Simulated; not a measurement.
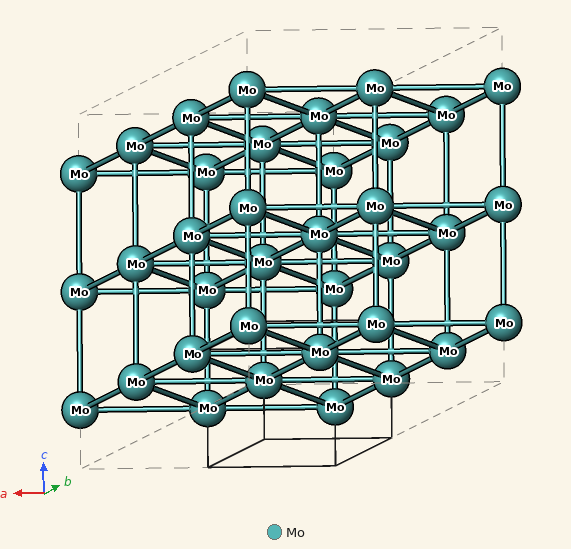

Ball-and-stick drawing of the structure, looking from a general direction. A block of 2×3×3 cells is shown, with one simulation cell in solid outline.

Input used:
```yaml
crystal:
  lattice:
    - [2.7473278021, 0.0092733802, 0.0082065312]
    - [-1.3656329182, 2.3968167105, 0.0432771643]
    - [0.0076655421, 0.051103614, 2.5945560346]
  atoms:
    - { symbol: Mo, position: [0.0, 0.0, 0.5] }
basis:
  ecutwfc: 420
kpoints:
  mp_grid: { grid: [16, 16, 14] }
hamiltonian:
  xc: pbe
scf:
  occupations: { method: gaussian, width: 0.1 }
output:
  forces: true
  stress: true
  eigenvalues: true
  populations: true
```
Run as:
```sh
dft run input.yaml --threads 1 --pin off --max-ram 1331MiB --backend cpu --events-out ev --progress --plain --runs-dir out
```

Method: DFT PBE, scalar-relativistic, plane waves, PAW; plane-wave cutoff 420 eV, a 16×16×14 grid in reciprocal space, Gaussian smearing of 0.1 eV, no spin polarisation.

### Does it come out as a metal, or with a gap?

No gap: in this calculation bands cross the Fermi level.

### What is the pressure at this volume?

The computed pressure is -3.6 GPa (stretched: it would shrink). The stress isn't hydrostatic: its largest component is 10.5 GPa in size.

Origin of the cell: a structure listed in the Materials Project. The cell was then strained or its atoms displaced on purpose. It was run through an electronic-structure code as a DFT input.

Cost: the PBE single point behind this took 52 s (wall time) on one thread (processor not recorded). The program was a development build.
